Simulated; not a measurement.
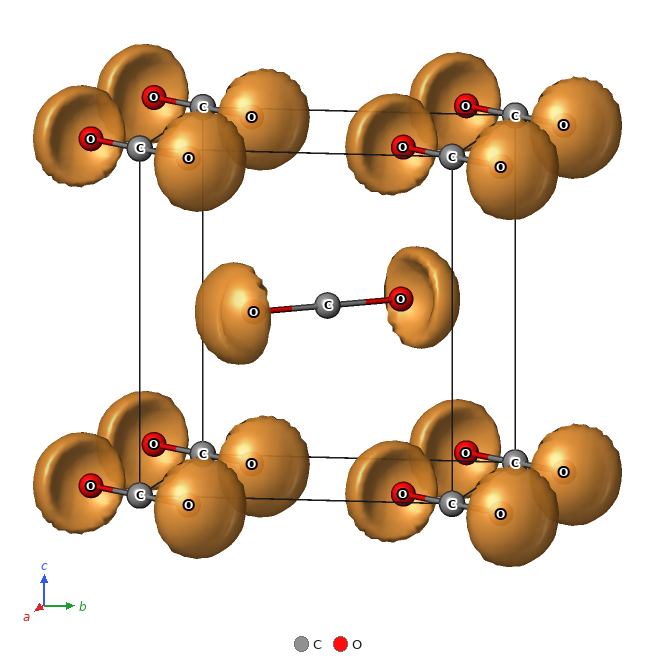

Figure. CO$_{2}$. Isosurface of the electron localisation function at 0.85 (orange), seen slightly off an axis. Only the valence region is drawn (cores and ρ < 0.01 e/Å³ removed). Sticks mark near contacts.

Space group P4₂/mnm; a cell that goes back to a database of computed crystals (as listed there, or changed since), not necessarily the ambient phase; started from the database structure prototype, which need not be the ambient phase; not relaxed (largest force 0.8 eV/Å); computed pressure about 5 GPa in this cell.

Theory: DFT, PBE, plane waves, PAW.

In a PAW calculation such maps are meaningful between the atoms, not at the nuclei.

```
CELL_PARAMETERS angstrom
4.19256 0.00000 0.00000
0.00000 4.19256 0.00000
0.00000 0.00000 4.60512
ATOMIC_POSITIONS crystal
C 0.50000 0.50000 0.50000
C 0.00000 0.00000 0.00000
O 0.30427 0.69573 0.50000
O 0.69573 0.30427 0.50000
O 0.19573 0.19573 0.00000
O 0.80427 0.80427 0.00000
```

Q: Describe the localisation domains.

A: The surface consists of four lobes on O, pointing away from the bonds (lone pairs, which may merge into one lobe), counted in one cell of 6 atoms. Regions shared between cells count once. Profiles from the grid: C–O (1.16 Å): the ELF peaks at about 0.80 between the atoms (inside overlapping PAW spheres, so only a guide) (a short, multiple covalent bond).

Q: Does the calculation make it a metal, or give it a gap?

A: It is gapped, with a Kohn–Sham gap of 6.7 eV on the k-point mesh (the band edges may lie off the mesh, which would make the gap smaller).

Time and hardware: the PBE single point behind this (6 atoms in its input) took 1.4 s on 4 threads of AMD EPYC 7R43 (Zen 3), with a peak memory of 0.4 GiB. The command was `dft run input.yaml --threads 4 --pin off --max-ram 4608MiB --backend cpu --events-out ev --progress --plain --runs-dir out`. The host was shared, so the time is rough. The program was a development build.
